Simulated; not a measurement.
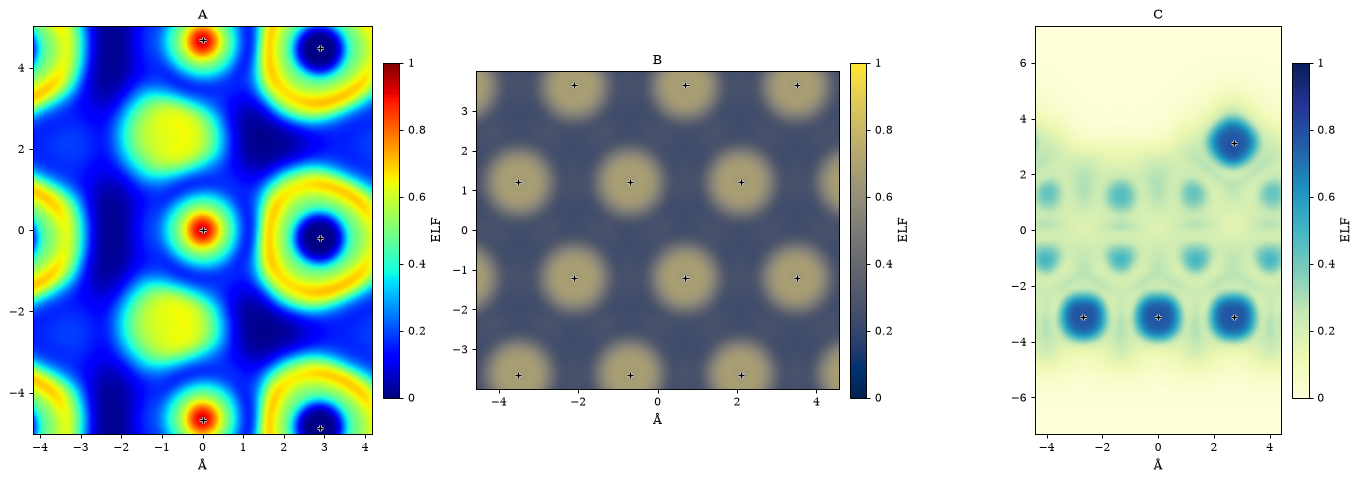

The electron localisation function of 3 systems, each on a plane through atoms (crosses mark nuclei in the plane).

Method: DFT PBE, scalar-relativistic, plane waves, PAW.

System 1: Rh (slab), the (100) plane of the calculation cell, a cut from vacuum to vacuum. Relaxed with some atoms or directions held in place (force components of up to 0.5 eV/Å remain); computed without spin polarisation.

```xyz
28
Lattice="8.1246 0.0000 0.0000 -4.0623 7.0361 0.0000 0.0000 0.0000 18.6337" Properties=species:S:1:pos:R:3 pbc="T T T"
Rh    0.0000    0.0000    1.5000
Rh    0.0049    1.5665    3.6593
Rh    1.3541    0.7125    5.8599
Rh   -1.3541    2.3453    1.5000
Rh   -1.3507    3.9070    3.6429
Rh   -0.0600    3.1618    5.8599
Rh   -2.7082    4.6908    1.5000
Rh   -2.7082    6.2583    3.6429
Rh   -1.3527    5.4734    5.7951
Rh    2.7082    0.0000    1.5000
Rh    2.7033    1.5665    3.6593
Rh    4.0581    0.7842    5.8182
Rh    1.3541    2.3453    1.5000
Rh    1.3541    3.9033    3.6593
Rh    2.7682    3.1618    5.8599
Rh    0.0000    4.6908    1.5000
Rh    0.0040    6.2567    3.6604
Rh    1.3541    5.4676    5.8182
Rh    5.4164    0.0000    1.5000
Rh    5.4164    1.5590    3.6604
Rh    6.7747    0.7842    5.8182
Rh    4.0623    2.3453    1.5000
Rh    4.0589    3.9070    3.6429
Rh    5.4164    3.1254    5.7951
Rh    2.7082    4.6908    1.5000
Rh    2.7042    6.2567    3.6604
Rh    4.0608    5.4734    5.7951
Rh    1.3541    2.3453    7.7449
```

System 2: Pt, the (010) plane of the calculation cell. Space group Fm-3m.

```cif
data_structure
_symmetry_space_group_name_H-M 'P 1'
_symmetry_Int_Tables_number 1
_cell_length_a 8.4219
_cell_length_b 8.4219
_cell_length_c 8.4219
_cell_angle_alpha 60.000
_cell_angle_beta 60.000
_cell_angle_gamma 60.000
_cell_volume 422.39
loop_
_atom_site_label
_atom_site_type_symbol
_atom_site_fract_x
_atom_site_fract_y
_atom_site_fract_z
_atom_site_occupancy
Pt1 Pt 0.00000 0.00000 0.00000 1
Pt2 Pt 0.00000 0.00000 0.33333 1
Pt3 Pt 0.00000 0.00000 0.66667 1
Pt4 Pt 0.00000 0.33333 0.00000 1
Pt5 Pt 0.00000 0.33333 0.33333 1
Pt6 Pt 0.00000 0.33333 0.66667 1
Pt7 Pt 0.00000 0.66667 0.00000 1
Pt8 Pt 0.00000 0.66667 0.33333 1
Pt9 Pt 0.00000 0.66667 0.66667 1
Pt10 Pt 0.33333 0.00000 0.00000 1
Pt11 Pt 0.33333 0.00000 0.33333 1
Pt12 Pt 0.33333 0.00000 0.66667 1
Pt13 Pt 0.33333 0.33333 0.00000 1
Pt14 Pt 0.33333 0.33333 0.33333 1
Pt15 Pt 0.33333 0.33333 0.66667 1
Pt16 Pt 0.33333 0.66667 0.00000 1
Pt17 Pt 0.33333 0.66667 0.33333 1
Pt18 Pt 0.33333 0.66667 0.66667 1
Pt19 Pt 0.66667 0.00000 0.00000 1
Pt20 Pt 0.66667 0.00000 0.33333 1
Pt21 Pt 0.66667 0.00000 0.66667 1
Pt22 Pt 0.66667 0.33333 0.00000 1
Pt23 Pt 0.66667 0.33333 0.33333 1
Pt24 Pt 0.66667 0.33333 0.66667 1
Pt25 Pt 0.66667 0.66667 0.00000 1
Pt26 Pt 0.66667 0.66667 0.33333 1
Pt27 Pt 0.66667 0.66667 0.66667 1
```

System 3: CdTe, the (110) plane of the conventional cell. Space group Cm; a cell that goes back to a database of computed crystals (as listed there, or changed since), not necessarily the ambient phase; not relaxed (largest force 0.4 eV/Å).

```
Cd Te
1.0
     0.00000   -8.07230    0.00000
     4.72108    0.00000    0.00000
     0.00000    0.00000    7.63690
Cd Te
4 4
Direct
  0.84764 0.00000 0.98676
  0.34764 0.50000 0.98676
  0.15069 0.00000 0.51289
  0.65069 0.50000 0.51289
  0.18292 0.00000 0.88419
  0.68292 0.50000 0.88419
  0.81854 0.00000 0.36616
  0.31854 0.50000 0.36616
```

Match each panel to its system.

Answer. Panel A is system 3, CdTe: the plane holds Cd and Te. Cd–Te (2.91 Å): the ELF peaks at about 0.70 in the valence shell of Te, 1.2 Å from its nucleus, and drops to about 0.15 between the two atoms. Panel B is system 2, Pt: the plane holds Pt. Pt–Pt (2.81 Å): the ELF is about 0.30 at the midpoint; no shared electron pair shows on this line. Panel C is system 1, Rh: the plane holds Rh. Rh–Rh (2.71 Å): the ELF is about 0.25 at the midpoint (no localised pair shows between them).

Wall-clock times: PBE single point (2 runs, 4 to 27 atoms), 15 to 47 s each on 2 to 4 threads of Intel Xeon Platinum 8259CL (Skylake/Cascade Lake); PBE relaxation (28 atoms), 5 min on 8 threads of Arm Neoverse N1. Launch command of the longest: `dft run input.yaml --threads 8 --pin off --max-ram 18432MiB --backend cpu --events-out ev --progress --plain --runs-dir out`. The times give a sense of scale, and aren't a controlled comparison. The hosts were shared with other jobs. The program was a development build.
